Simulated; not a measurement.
This input was run:

```yaml
crystal:
  lattice:
    - [4.48681068, 0.0, 0.0]
    - [0.0, 4.48681068, 0.0]
    - [0.0, 0.0, 4.48681068]
  atoms:
    - { symbol: Cs, position: [0.0, 0.0, 0.0] }
    - { symbol: Cd, position: [0.5, 0.5, 0.5] }
    - { symbol: F, position: [0.5, 0.5, 0.0] }
    - { symbol: F, position: [0.5, 0.0, 0.5] }
    - { symbol: F, position: [0.0, 0.5, 0.5] }
hamiltonian:
  xc: r2scan
  pseudopotentials: { kind: paw }
kpoints:
  mp_grid: { grid: [6, 6, 6] }
  band_path:
    path:
      - [[0.0, 0.0, 0.0], [0.0, 0.5, 0.0], [0.5, 0.5, 0.0], [0.0, 0.0, 0.0], [0.5, 0.5, 0.5], [0.0, 0.5, 0.0]]
      - [[0.5, 0.5, 0.0], [0.5, 0.5, 0.5]]
    npoints: 14
scf:
  occupations: { method: fermi_dirac, width: 0.05 }
  n_extra_bands: 12
output:
  forces: true
  stress: true
  eigenvalues: true
  fatbands: false
```

System: cubic perovskite-type CsCdF₃, space group Pm-3m, 5 atoms in the cell.

Computed with an electronic-structure code: r2SCAN, built-in PAW, no spin polarisation, no spin-orbit coupling, 6×6×6 k mesh, 500 eV cutoff, Fermi-Dirac smearing of 0.05 eV.

What does the calculation give for the electronic structure? The path is Γ–X–M–Γ–R–X|M–R.

The material is gapped. The gap along this path is 4.13 eV and indirect, from the valence-band top at R to the conduction-band bottom at Γ; the smallest direct gap is 5.31 eV, at Γ. Two bands meet at the valence-band top at R: it is doubly degenerate (spin aside). The top valence band spans 1.2 eV and the lowest conduction band 3.8 eV. The direct gaps are 7.92 eV at R, 7.74 eV at X and 5.31 eV at Γ.

The PAW data sets were made with another functional. LDA, GGA and most meta-GGA functionals understate gaps. The cell is a database's computed one.

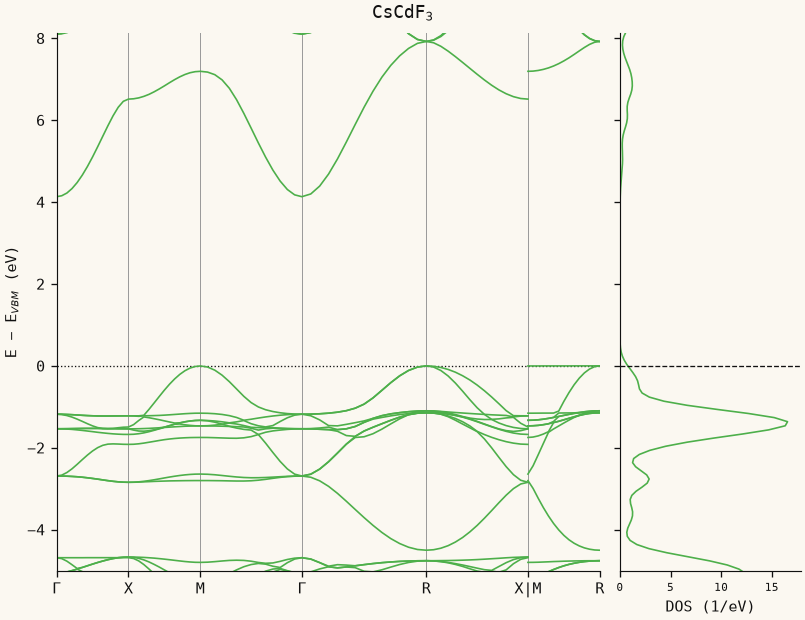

Band structure and density of states. Energies are counted from the top of the valence band. The DOS curve is built from the levels of the k mesh with Gaussians 0.55 eV wide, which also blur the band edges; ripples of that width can come from the mesh.

The r2SCAN band structure behind this (5 atoms in its input) took 14 s of wall time on 2 threads of Arm Neoverse V1, with a peak memory of 0.59 GiB. Launch command: `dft run input.yaml --threads 2 --pin off --max-ram 5632MiB --backend cpu --events-out ev --progress --plain --runs-dir out`. The host was shared with other jobs. The program was a development build.
